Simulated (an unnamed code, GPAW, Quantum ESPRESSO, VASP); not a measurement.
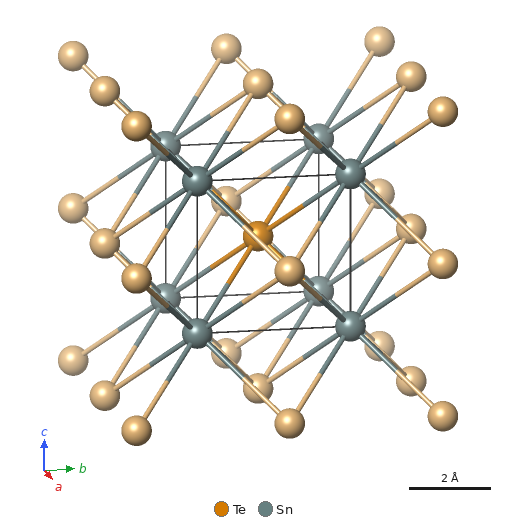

SnTe, caesium chloride (CsCl, B2) type, space group Pm-3m (No. 221), a = 3.905 Å, b = 3.905 Å, c = 3.905 Å, α = 90.00°, β = 90.00°, γ = 90.00° (29.77 Å³/atom). The crystal in a ball-and-stick representation, seen slightly off an axis. The outline marks the conventional unit cell. Bonded atoms from the next cells complete the picture, in fainter colours. The cell is a structure listed in the Materials Project. Other forms of this composition are known.

The cell was scaled uniformly, at fixed shape and fractional positions, in five programs or potential sets. Alike in all runs: functional PBE; k mesh 7 × 7 × 7 on the run's cell of 2 atoms; occupations fermi-dirac, width 0.05 eV; no spin polarisation; no spin-orbit coupling.

Energies from the unnamed code (unnamed-code PAW soft_1):

| volume (Å³/atom) | E − E(lowest point) (meV/atom) |
| --- | --- |
| 27.981 | 3.43 |
| 28.576 | 0.11 |
| 29.172 | 0.00 |
| 29.767 | 2.63 |
| 30.362 | 7.64 |
| 30.958 | 14.66 |
| 31.553 | 23.45 |

Q: Fit a third-order Birch-Murnaghan equation of state to these points.

A: V0 = 28.89 Å³/atom (a0 = 3.866 Å), B0 = 38.5 GPa and B0′ = 6.2. V0 lies 2.9 % below the volume of the cell as given.

The same fit in all programs:

| program | V0 (Å³/atom) | a0 (Å) | B0 (GPa) | B0′ |
| --- | --- | --- | --- | --- |
| unnamed code (unnamed-code PAW soft_1) | 28.89 | 3.866 | 38.5 | 6.2 |
| Quantum ESPRESSO (SSSP 1.3 efficiency) | 28.81 | 3.863 | 39.8 | 6.4 |
| GPAW (PAW data 1.2.1) | ? | ? | ? | ? |
| unnamed-code LAPW (all-electron) | 28.89 | 3.866 | 38.5 | 6.2 |
| VASP (PBE potentials, release 64 Te, Sn_d) | 28.88 | 3.866 | 38.5 | 6.2 |

Q: What does GPAW (PAW data 1.2.1) give?

A: V0 = 28.66 Å³/atom, a0 = 3.856 Å, B0 = 39.3 GPa and B0′ = 6.2. The other rows span 28.81 to 28.89 Å³/atom and 38.5 to 39.8 GPa.

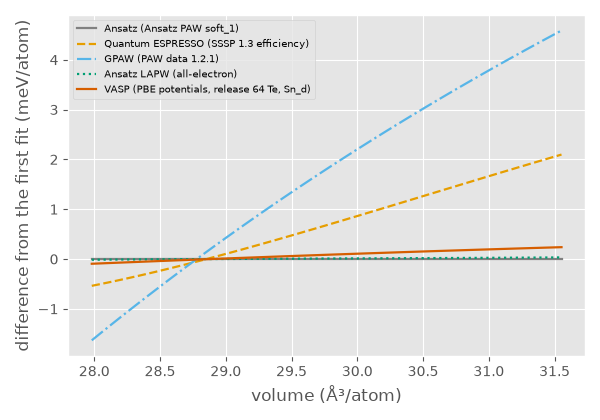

Each fitted curve, counted from its own minimum, less that of the unnamed code (unnamed-code PAW soft_1). With one functional throughout, the spread comes from potentials, basis sets and numerical settings; B0′ is uncertain by a few tenths over so narrow a range.

Wall-clock times with 2 atoms in the input: PBE equation of state in the unnamed code (2 runs), 8.7 to 17 s each on one thread. The times give a sense of scale. The hosts were shared, so the times are rough. The unnamed code was a development build. The version of Quantum ESPRESSO was 7.5.
